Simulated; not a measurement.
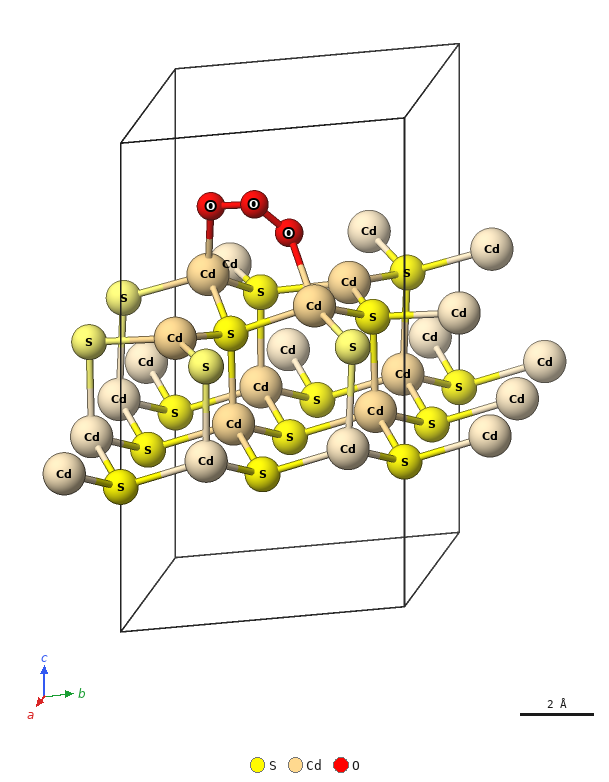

The structure (ball-and-stick view of the cell of the calculation, with the vacuum cut short, seen slightly off an axis; neighbours outside the cell are drawn fainter).

## Cd₈S₈O₃: single-point calculation (part 1 of 2)

Cd₈S₈O₃ (slab, 19 atoms in the cell), computed with DFT PBE+D3(BJ), scalar-relativistic, plane waves, PAW, no spin polarisation.

The structure derives from an entry of the Crystallography Open Database. It belongs to a series of runs on one base structure; here: the whole at its places in the relaxed adsorbed structure. Figures and captions count atoms from 1; the log counts them from 0 in places.

### Log
```
Engine: dft, x86_64-unknown-linux-gnu
Pseudopotentials: kind: paw
Pseudopotential: S, paw, valence charge 6, recommended cutoff 420 eV (normal), S.paw
Pseudopotential: Cd, paw, valence charge 20, recommended cutoff 420 eV (normal), Cd.paw
Pseudopotential: O, paw, valence charge 6, recommended cutoff 420 eV (normal), O.paw
Functional definition: PBE
  parameter kappa = 0.804
  parameter beta = 0.06672455060314922
  exchange = pbe_x(kappa = kappa, mu = beta*pi^2/3)
  correlation = pbe_c(beta = beta)
Crystal: 19 atoms, lattice volume = 1317.878 Å³
Basis set: ecut = 420 eV, 25761 PW (Γ), exchange–correlation on 120×120×300 points (8 copies of the dense FFT grid, shifted against one another)
Bands: 136, of which v1, the nominal top of the filled ones, is band 113 counted from 1 (112 counted from 0)
Symmetry: 1 space group operations
Space group: P1 (ITA 1), of the structure as read, at distance tolerance 1.1e-4 Å
k-points: 4
Non-local potential: S, projectors of the file, l = 0: 2, l = 1: 2, l = 2: 2
Non-local potential: Cd, projectors of the file, l = 0: 3, l = 1: 2, l = 2: 2, l = 3: 1
Non-local potential: O, projectors of the file, l = 0: 2, l = 1: 2, l = 2: 1
PAW form: soft (Blöchl's): semilocal exchange-correlation on the pseudo side does not see the compensation charge
PAW one-centre angular grid: S, 110 points (default); XC on 64 Gauss nodes
PAW one-centre angular grid: Cd, 590 points (default); XC on 64 Gauss nodes
PAW one-centre angular grid: O, 110 points (default); XC on 64 Gauss nodes
Initial density: superposition of atomic densities (neutral atoms: chi_scale 0, normalization atom), corrected by the library's trained network
Initial wavefunctions: pseudopotential atomic-orbital guess
Functional: x = pbe(κ = 0.804, μ = 0.2195149727645171), c = pbe(β = 0.06672455060314922)
SCF iter   1: F=—  HF=-74956.853873 eV  |F-HF|=—  |Δ(HF+E_count)|=         —  Δρ=4.27e-3  dr2=3.72e-1  ethr=1.77e-3  p=0.384 e·Å  D=5.28e-2 V/Å  ΔV_dip=-1.17 eV  dr2_dipole=4.22e-2  V_vac-E_F(+/−)=5.57/6.74 eV  ⟨swp⟩=7.5  Hψ=2360  notcnv=0  defer=53
efield: sawtooth ramp at fractional position 0.9947 (placed from the atoms, in the widest stretch of the axis that holds none; the zero of the levels goes with the place), width 0.0400; the density the first Hamiltonian is built on has a dipole p = 0.384 e·Å; the dipole correction subtracts the counter field D = 5.28e-2 V/Å, which shifts the + side's vacuum level by -1.17 eV against the − side's; the planar-averaged density in the ramp window peaks in size at 1.5e-5 e/Å³
preconditioner: auto → LDOS  [metal: Δε(μ)=0.005 eV  Ē_g=10.876 eV  σ=0.050 eV  W_gap=0.05  n_scr=188 (ndim 8)  ℏωp=12.9 eV  f_vac=0.646  D(μ)=22.17/eV (n_scr^D=120)  β→1.0]
SCF iter   2: F=—  HF=-74956.805862 eV  |F-HF|=—  |Δ(HF+E_count)|=   4.80e-2  Δρ=2.96e-3  dr2=2.35e-1  ethr=1.65e-4  p=0.476 e·Å  D=6.53e-2 V/Å  ΔV_dip=-1.45 eV  dr2_dipole=4.26e-2  V_vac-E_F(+/−)=5.45/6.90 eV  ⟨swp⟩=2.5  Hψ=953  notcnv=0  defer=68
SCF iter   3: F=—  HF=-74956.804313 eV  |F-HF|=—  |Δ(HF+E_count)|=   1.55e-3  Δρ=2.61e-3  dr2=1.63e-1  ethr=1.04e-4  p=0.454 e·Å  D=6.24e-2 V/Å  ΔV_dip=-1.39 eV  dr2_dipole=2.26e-2  V_vac-E_F(+/−)=5.47/6.85 eV  ⟨swp⟩=2.2  Hψ=779  notcnv=0  defer=68
SCF iter   4: F=—  HF=-74956.799613 eV  |F-HF|=—  |Δ(HF+E_count)|=   4.70e-3  Δρ=2.20e-3  dr2=1.25e-1  ethr=7.22e-5  p=0.455 e·Å  D=6.24e-2 V/Å  ΔV_dip=-1.39 eV  dr2_dipole=1.99e-2  V_vac-E_F(+/−)=5.44/6.82 eV  ⟨swp⟩=2.0  Hψ=605  notcnv=0  defer=68
SCF iter   5: F=—  HF=-74956.797955 eV  |F-HF|=—  |Δ(HF+E_count)|=   1.66e-3  Δρ=1.42e-3  dr2=3.45e-2  ethr=5.54e-5  p=0.457 e·Å  D=6.27e-2 V/Å  ΔV_dip=-1.39 eV  dr2_dipole=2.93e-3  V_vac-E_F(+/−)=5.40/6.80 eV  ⟨swp⟩=1.8  Hψ=492  notcnv=0  defer=68
SCF iter   6: F=—  HF=-74956.805648 eV  |F-HF|=—  |Δ(HF+E_count)|=   7.69e-3  Δρ=1.07e-3  dr2=3.13e-2  ethr=1.53e-5  p=0.438 e·Å  D=6.02e-2 V/Å  ΔV_dip=-1.34 eV  dr2_dipole=4.93e-3  V_vac-E_F(+/−)=5.41/6.74 eV  ⟨swp⟩=2.0  Hψ=542  notcnv=0  defer=68
SCF iter   7: F=—  HF=-74956.806899 eV  |F-HF|=—  |Δ(HF+E_count)|=   1.25e-3  Δρ=1.12e-3  dr2=2.12e-2  ethr=1.38e-5  p=0.441 e·Å  D=6.06e-2 V/Å  ΔV_dip=-1.35 eV  dr2_dipole=1.41e-3  V_vac-E_F(+/−)=5.41/6.76 eV  ⟨swp⟩=1.0  Hψ=514  notcnv=0  defer=68
SCF iter   8: F=—  HF=-74956.806431 eV  |F-HF|=—  |Δ(HF+E_count)|=   4.69e-4  Δρ=8.97e-4  dr2=1.74e-2  ethr=9.40e-6  p=0.437 e·Å  D=6.00e-2 V/Å  ΔV_dip=-1.33 eV  dr2_dipole=1.98e-3  V_vac-E_F(+/−)=5.41/6.75 eV  ⟨swp⟩=1.0  Hψ=551  notcnv=0  defer=68
SCF iter   9: F=—  HF=-74956.806722 eV  |F-HF|=—  |Δ(HF+E_count)|=   2.91e-4  Δρ=9.15e-4  dr2=2.43e-2  ethr=7.68e-6  p=0.435 e·Å  D=5.97e-2 V/Å  ΔV_dip=-1.33 eV  dr2_dipole=4.91e-3  V_vac-E_F(+/−)=5.41/6.74 eV  ⟨swp⟩=1.0  Hψ=515  notcnv=0  defer=68
SCF iter  10: F=—  HF=-74956.807762 eV  |F-HF|=—  |Δ(HF+E_count)|=   1.04e-3  Δρ=7.33e-4  dr2=1.29e-2  ethr=7.68e-6  p=0.435 e·Å  D=5.97e-2 V/Å  ΔV_dip=-1.33 eV  dr2_dipole=2.36e-3  V_vac-E_F(+/−)=5.41/6.74 eV  ⟨swp⟩=1.0  Hψ=476  notcnv=0  defer=68
SCF iter  11: F=—  HF=-74956.808050 eV  |F-HF|=—  |Δ(HF+E_count)|=   2.88e-4  Δρ=5.35e-4  dr2=3.53e-3  ethr=5.72e-6  p=0.438 e·Å  D=6.01e-2 V/Å  ΔV_dip=-1.34 eV  dr2_dipole=2.93e-6  V_vac-E_F(+/−)=5.41/6.75 eV  ⟨swp⟩=1.0  Hψ=476  notcnv=0  defer=68
SCF iter  12: F=—  HF=-74956.808243 eV  |F-HF|=—  |Δ(HF+E_count)|=   1.93e-4  Δρ=4.27e-4  dr2=2.27e-3  ethr=1.56e-6  p=0.439 e·Å  D=6.03e-2 V/Å  ΔV_dip=-1.34 eV  dr2_dipole=6.43e-6  V_vac-E_F(+/−)=5.41/6.75 eV  ⟨swp⟩=2.0  Hψ=480  notcnv=0  defer=68
SCF iter  13: F=—  HF=-74956.808540 eV  |F-HF|=—  |Δ(HF+E_count)|=   2.97e-4  Δρ=2.97e-4  dr2=1.16e-3  ethr=1.00e-6  p=0.438 e·Å  D=6.02e-2 V/Å  ΔV_dip=-1.34 eV  dr2_dipole=8.35e-6  V_vac-E_F(+/−)=5.41/6.75 eV  ⟨swp⟩=2.0  Hψ=746  notcnv=0  defer=68
SCF iter  14: F=—  HF=-74956.808697 eV  |F-HF|=—  |Δ(HF+E_count)|=   1.58e-4  Δρ=2.06e-4  dr2=7.91e-4  ethr=5.13e-7  p=0.438 e·Å  D=6.01e-2 V/Å  ΔV_dip=-1.33 eV  dr2_dipole=1.06e-4  V_vac-E_F(+/−)=5.42/6.75 eV  ⟨swp⟩=2.0  Hψ=758  notcnv=0  defer=68
SCF iter  15: F=—  HF=-74956.808771 eV  |F-HF|=—  |Δ(HF+E_count)|=   7.41e-5  Δρ=1.51e-4  dr2=3.19e-4  ethr=3.50e-7  p=0.437 e·Å  D=6.00e-2 V/Å  ΔV_dip=-1.33 eV  dr2_dipole=1.38e-5  V_vac-E_F(+/−)=5.42/6.75 eV  ⟨swp⟩=2.0  Hψ=480  notcnv=0  defer=68
SCF iter  16: F=—  HF=-74956.808861 eV  |F-HF|=—  |Δ(HF+E_count)|=   8.91e-5  Δρ=1.36e-4  dr2=2.39e-4  ethr=1.41e-7  p=0.437 e·Å  D=6.00e-2 V/Å  ΔV_dip=-1.33 eV  dr2_dipole=8.15e-8  V_vac-E_F(+/−)=5.42/6.75 eV  ⟨swp⟩=1.0  Hψ=476  notcnv=0  defer=68
SCF iter  17: F=—  HF=-74956.808872 eV  |F-HF|=—  |Δ(HF+E_count)|=   1.18e-5  Δρ=1.27e-4  dr2=2.06e-4  ethr=1.06e-7  p=0.437 e·Å  D=6.00e-2 V/Å  ΔV_dip=-1.33 eV  dr2_dipole=7.85e-7  V_vac-E_F(+/−)=5.42/6.75 eV  ⟨swp⟩=1.0  Hψ=476  notcnv=0  defer=68
SCF iter  18: F=—  HF=-74956.808886 eV  |F-HF|=—  |Δ(HF+E_count)|=   1.41e-5  Δρ=1.14e-4  dr2=1.78e-4  ethr=9.12e-8  p=0.437 e·Å  D=6.00e-2 V/Å  ΔV_dip=-1.33 eV  dr2_dipole=2.48e-6  V_vac-E_F(+/−)=5.42/6.75 eV  ⟨swp⟩=1.0  Hψ=476  notcnv=0  defer=68
SCF iter  19: F=—  HF=-74956.808882 eV  |F-HF|=—  |Δ(HF+E_count)|=   4.31e-6  Δρ=8.99e-5  dr2=1.13e-4  ethr=7.86e-8  p=0.437 e·Å  D=6.00e-2 V/Å  ΔV_dip=-1.33 eV  dr2_dipole=2.57e-7  V_vac-E_F(+/−)=5.42/6.75 eV  ⟨swp⟩=2.0  Hψ=635  notcnv=0  defer=68
SCF iter  20: F=—  HF=-74956.809004 eV  |F-HF|=—  |Δ(HF+E_count)|=   1.22e-4  Δρ=3.84e-5  dr2=2.71e-5  ethr=5.02e-8  p=0.437 e·Å  D=6.00e-2 V/Å  ΔV_dip=-1.33 eV  dr2_dipole=8.14e-8  V_vac-E_F(+/−)=5.42/6.75 eV  ⟨swp⟩=2.0  Hψ=798  notcnv=0  defer=68
SCF iter  21: F=—  HF=-74956.809522 eV  |F-HF|=—  |Δ(HF+E_count)|=   5.18e-4  Δρ=2.03e-5  dr2=7.71e-6  ethr=1.20e-8  p=0.437 e·Å  D=6.00e-2 V/Å  ΔV_dip=-1.33 eV  dr2_dipole=1.42e-7  V_vac-E_F(+/−)=5.42/6.75 eV  ⟨swp⟩=2.0  Hψ=758  notcnv=0  defer=68
SCF iter  22: F=—  HF=-74956.809528 eV  |F-HF|=—  |Δ(HF+E_count)|=   5.85e-6  Δρ=1.34e-5  dr2=3.08e-6  ethr=3.41e-9  p=0.437 e·Å  D=6.00e-2 V/Å  ΔV_dip=-1.33 eV  dr2_dipole=2.19e-9  V_vac-E_F(+/−)=5.41/6.75 eV  ⟨swp⟩=2.0  Hψ=755  notcnv=0  defer=68
SCF iter  23: F=—  HF=-74956.809530 eV  |F-HF|=—  |Δ(HF+E_count)|=   2.12e-6  Δρ=9.79e-6  dr2=1.34e-6  ethr=1.36e-9  p=0.437 e·Å  D=6.01e-2 V/Å  ΔV_dip=-1.33 eV  dr2_dipole=9.00e-9  V_vac-E_F(+/−)=5.41/6.75 eV  ⟨swp⟩=2.0  Hψ=676  notcnv=0  defer=68
SCF iter  24: F=—  HF=-74956.809531 eV  |F-HF|=—  |Δ(HF+E_count)|=   1.42e-6  Δρ=7.07e-6  dr2=6.97e-7  ethr=5.92e-10  p=0.437 e·Å  D=6.01e-2 V/Å  ΔV_dip=-1.33 eV  dr2_dipole=1.25e-8  V_vac-E_F(+/−)=5.41/6.75 eV  ⟨swp⟩=2.0  Hψ=631  notcnv=0  defer=68
SCF iter  25: F=—  HF=-74956.809533 eV  |F-HF|=—  |Δ(HF+E_count)|=   1.61e-6  Δρ=3.80e-6  dr2=1.98e-7  ethr=3.08e-10  p=0.437 e·Å  D=6.01e-2 V/Å  ΔV_dip=-1.33 eV  dr2_dipole=9.30e-9  V_vac-E_F(+/−)=5.41/6.75 eV  ⟨swp⟩=2.0  Hψ=758  notcnv=0  defer=68
SCF iter  26: F=-74956.809534 eV  HF=-74956.809534 eV  |F-HF|=3.37e-7  |Δ(HF+E_count)|=   9.43e-7  Δρ=1.79e-6  dr2=5.03e-8  ethr=4.42e-11  p=0.437 e·Å  D=6.01e-2 V/Å  ΔV_dip=-1.33 eV  dr2_dipole=1.95e-10  V_vac-E_F(+/−)=5.41/6.75 eV  ⟨swp⟩=18.2  Hψ=3289  notcnv=0
SCF 1 converged in 26 iterations: F = -74956.809534 eV  dr2 = 5.03e-8
  greatest PAW one-centre occupation: 1.000 electrons in one spin orbital (limit 2), on the Cd atom at site 15 (counted from 0), in its partial waves of l = 0
```

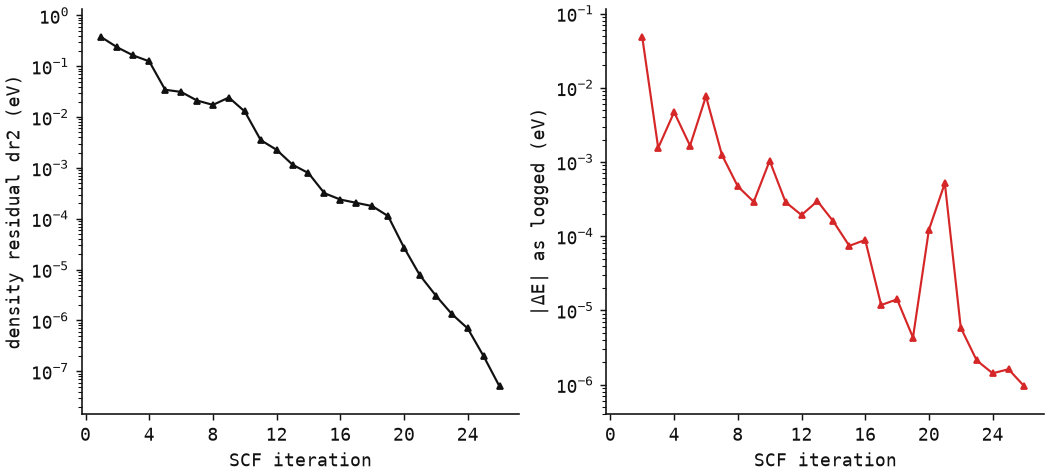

Convergence of the self-consistent field: density residual dr2 and size of the energy change against the SCF iteration. The residual falls almost steadily, with no more than small rises.

```
SCF converged after 26 iterations
Free energy (F): -74956.809534 eV
Harris-Foulkes:  -74956.809534 eV  (|F-HF|=3.37e-7)
Internal energy: -74956.778945 eV  (E = F + TS)
E sigma→0 (E₀):  -74956.794240 eV
Entropy (-TS):   -0.030589 eV (-1.610 meV/atom)
Fermi energy:    -1.772031 eV
Dipole field:    D = 0.060062 V/Å  (p = 0.437435 e·Å, saw-weighted, corrected)
Work function:   Φ+ = 5.4142 eV   Φ− = 6.7490 eV
Levels:          The Fermi level and band energies are counted from a zero that moves with the ramp; work functions are not
--- Per-component energies (eV) ---
  E_band       = -6126.275561
  E_kinetic    = 5398.823228
  E_local      = -170504.433012  (includes V_loc(G=0)·N_el)
  E_nonlocal   = 641.892032
  E_hartree    = 82766.140765
  E_xc         = -2401.664915
  E_vxc        = -2740.335064  (∫ρ·V_xc dr)
  E_paw        = -37940.428416  (= ΣΔE_a)
  E_vpaw       = -4465.168929  (= ΣTr[D̂ρ^β])
  E_aug_tail   = 0.006863  (compensation charges beyond the density's cutoff)
  E_efield     = 0.013137  (sawtooth field / dipole correction)
  E_vefield    = 10.672749  (∫n·V_field dr)
  E_ewald      = 47086.433551
  E_disp       = -3.562178  (pairwise vdW)
  E_smearing   = -0.030589  (= −TS)
  E_closure    = -0.000000  (closes the sum)
  Σ components = -74956.809534   (vs F -74956.809534, Δ=0.00e0)
--- Forces (eV/Å), atoms counted from 1 ---
  atom   1  S     -0.02953504    -0.08331298     0.40482345
  atom   2  S     -0.00900865     0.00998482     0.29358211
  atom   3  S     -0.01675269     0.01361211     0.39098796
  atom   4  S      0.06643149     0.06002181     0.44865754
  atom   5  Cd    -0.07855571     0.07301416    -0.23578410
  atom   6  Cd     0.12882969    -0.02996378    -0.37141801
  atom   7  Cd     0.05700274    -0.08336788    -0.40513183
  atom   8  Cd    -0.11704799     0.04487093    -0.52627251
  atom   9  S      0.00560314    -0.00328576     0.00168771
  atom  10  S     -0.00155075     0.00031833    -0.00789750
  atom  11  S      0.00489641    -0.00520985    -0.00298993
  atom  12  S      0.00232312     0.00069059     0.00063458
  atom  13  Cd    -0.01303337     0.00158521    -0.00011467
  atom  14  Cd     0.00454243     0.00890681     0.01194557
  atom  15  Cd     0.00010244    -0.00040341    -0.00115719
  atom  16  Cd     0.00132142     0.00006673     0.00223192
  atom  17  O     -0.01209714    -0.01064376    -0.00492686
  atom  18  O      0.01879921     0.01004020     0.01560778
  atom  19  O     -0.01232341    -0.00685851    -0.01454049
  max |Σ_I F_I| component: 7.45e-5 eV/Å
--- Band table (eV) ---
```

Time and hardware: the PBE+D3(BJ) single point behind this (19 atoms in its input) took 11 s on 4 threads of Intel Xeon 6975P-C (Granite Rapids), with a peak memory of 3.3 GiB. Command: `dft run input.yaml --threads 4 --pin off --max-ram 12288MiB --backend cpu --events-out ev --progress --plain --runs-dir out`. The host was shared, so the time is rough. The program was a development build.
